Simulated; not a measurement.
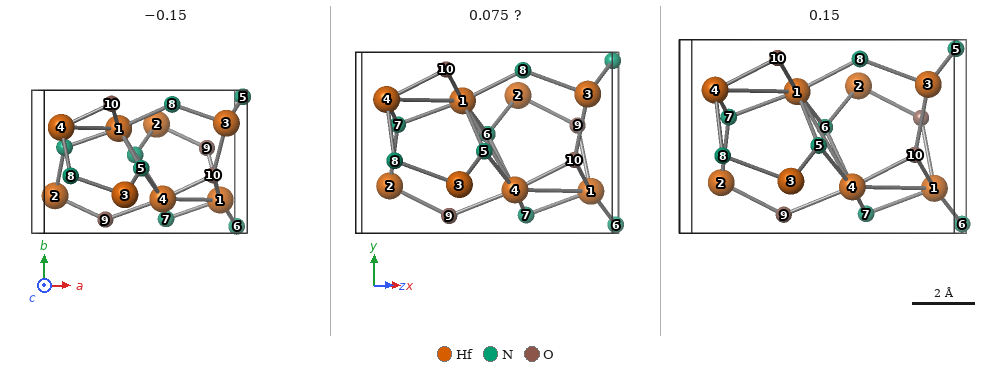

A scan of crystalline Hf2N2O (Cc): the cell is strained equally along x and y, with the atoms kept at their fractional coordinates. x, y and z are the Cartesian axes of the input. Style: ball-and-stick. Shown: the conventional cell (2 times the calculation's cell), along the c axis. Lengths and directions refer to the drawn axes.

All numbers below come from DFT r2SCAN, scalar-relativistic, plane waves, PAW. Set-up: plane-wave cutoff 500 eV; k-point mesh 6 × 6 × 6; occupations gaussian; smearing width 0.05 eV; no spin polarisation. Energies (free energies at the smearing named) are counted from the relaxed crystal.

```
 strain  ΔE (meV/atom)
−0.1500           1514
−0.1125            781
−0.0750            318
 0.0000              0
 0.0375             62
 0.0750              ?
 0.1125            472
 0.1500            775
```

Fill in the missing row.

A straight line between the two neighbours gives 267 meV/atom. A cubic through the four nearest rows (0.0000, 0.0375, 0.1125, 0.1500) gives, with Lagrange weights, (−0.1667)(0) + (0.6667)(62) + (0.6667)(472) + (−0.1667)(775) = 227 meV/atom. The calculation gives 228 meV/atom, so the cubic is 1 meV/atom too low and the straight line 39 meV/atom too high, as the curve bends upwards here.

The whole profile:

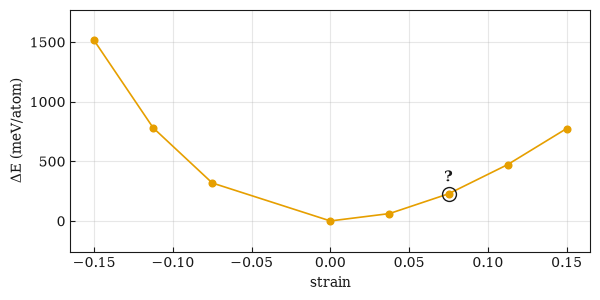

Run times: 8 of the runs behind this (r2SCAN single point; inputs of 10 atoms) needed 45 to 89 s of wall time each (median 65 s), on 2 threads of Intel Xeon at 2.7 GHz. Launch command: `dft run input.yaml --threads 2 --pin off --max-ram 5120MiB --backend cpu --events-out ev --progress --plain --runs-dir out`. The hosts were shared, and the program was a development build.
